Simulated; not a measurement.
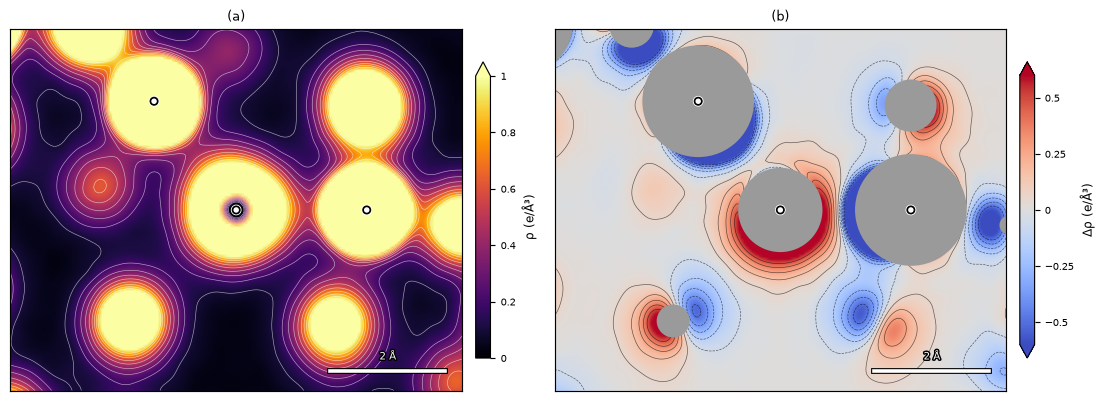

A point defect in TiO2, in a 48-site supercell (relaxed): (a) valence pseudo-density and (b) its difference from the perfect crystal, on a plane through the defect site (centre) and two of its neighbours; periodic copies of the defect may show near the edges. Circles mark nuclei; grey discs cover the cores in (b).

Host space group Imma; k mesh 2×2×2, Gaussian smearing of 0.05 eV; spin-polarised. The host cell comes from a database of computed structures, not from a measurement. Periodic copies of the defect are only 6.6 Å apart, so its states may overlap. The defect started at one place with small seeded moments; other sites and spin states weren't tried.

These are results of an electronic-structure code, DFT PBE, scalar-relativistic, plane waves, PAW, not measurements.

Which defect is it: interstitial H, Cl on an oxygen site or a titanium vacancy?

Cl on an oxygen site: the site holds an atom whose density differs from that of its host twins. Counted by group (filled d shells left out), the cell holds 1 valence electron more than the perfect one, and a moment of 0.3 μB.

Run times: 3.9 min (neutral defect) and 16 s (perfect supercell), on 4 threads of Arm Neoverse V2, on a shared host.
